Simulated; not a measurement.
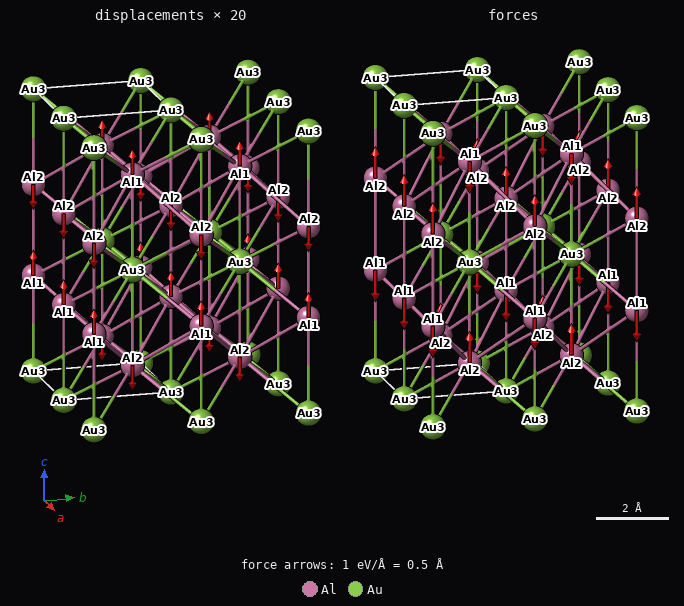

Left: a symmetric starting cell of Al2Au (made from another compound by putting Au in place of Os), with red arrows for the displacements applied to it (without the part that the change of the cell carries along). Right: the displaced structure with the computed forces. Besides, the cell is strained by +4.0 % along c and −5.0 % across it (volume −6.1 %). Style: ball-and-stick. Shown: the conventional cell (2 times the calculation's cell), repeated 2 × 2 × 1 with one cell outlined, slightly off an axis. Lengths and directions refer to the drawn axes.

Level of theory: DFT PBEsol, scalar-relativistic, plane waves, PAW. Settings: plane-wave cutoff 420 eV; k-point mesh 20 × 20 × 20; occupations gaussian; smearing width 0.1 eV; no spin polarisation.

**Where do the forces point?**

The Al atoms are displaced by 0.04 Å relative to the cell: Al2 0.04 Å along −c. No relaxation follows. The starting cell wasn't computed here and needn't be at equilibrium, so the pressure needn't be due to the change alone. Near-neighbour distances before and after: Al–Au 2.777 → 2.926 Å, Al–Au 2.570 → 2.485 Å, Al–Al 2.641 → 2.628 to 2.676 Å. The space group stays I4/mmm (No. 139). The pressure is 61.7 GPa (not all of it need come from the change, since the unchanged cell can be under pressure at this level too). The principal stresses (compression positive) are 61.2 GPa along c and 62.0 GPa across it. The largest forces, 1.9 eV/Å, act on Al1 and Al2; on Al1 it points along −c. The forces point straight back along the displacements (cosine −1.00).

Timing: the PBEsol single point behind this (3 atoms in its input) took 51 s (wall time) on one thread (processor not recorded). Command: `dft run input.yaml --threads 1 --pin off --max-ram 1331MiB --backend cpu --events-out ev --progress --plain --runs-dir out`. The program was a development build.
